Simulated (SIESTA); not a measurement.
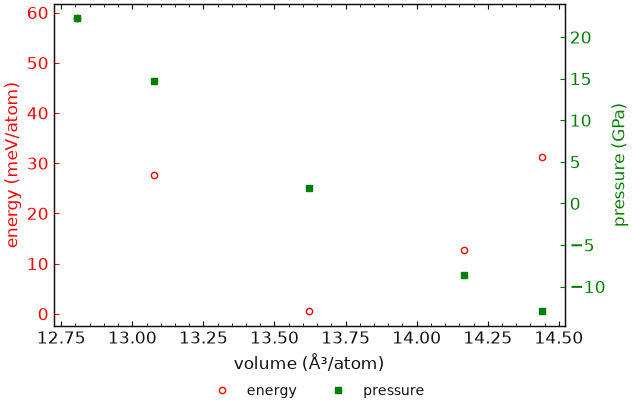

The picture above shows the energy and pressure against volume for Ta₂N, space group P-3m1 (No. 164).

Cell as given: a = 3.113 Å, b = 3.113 Å, c = 4.870 Å, α = 90.00°, β = 90.00°, γ = 120.00°; 3 atoms.

Computed with SIESTA 5.4.2: DFT in numerical atomic orbitals with pseudopotentials, no spin polarisation; energies at scaled volumes of the given cell, shape and fractions fixed, counted from the fit's minimum, third-order Birch-Murnaghan fit. Level: PBE.

```tsv
setting	value
k mesh	10×10×6
occupations	Fermi–Dirac
smearing width	0.05 eV
potentials	PseudoDojo 0.4 standard, converted to PSML, two zetas on semicore shells
program settings	basis DZP, mesh cutoff 800 Ry
```

The points at volume 13.35 Å³/atom and 13.89 Å³/atom are left out of the plot. What values does the calculation give there?

```json
{"volume (Å³/atom)": "13.35", "energy (meV/atom)": "8.59", "pressure (GPa)": "7.84"}
{"volume (Å³/atom)": "13.89", "energy (meV/atom)": "2.16", "pressure (GPa)": "-3.70"}
```

Limits of the calculation: mulliken charges mean little with such far-reaching orbitals; short basis over semicore shells; the atomic fractions, and in a volume scan the shape, are frozen while scaling, which makes layered, chain and framework solids too stiff.

A run of the PBE equation of state behind this (3 atoms in its input) took 37 min on one thread of Intel Xeon at 2.5 GHz (Skylake/Cascade Lake). The host was shared with other jobs.
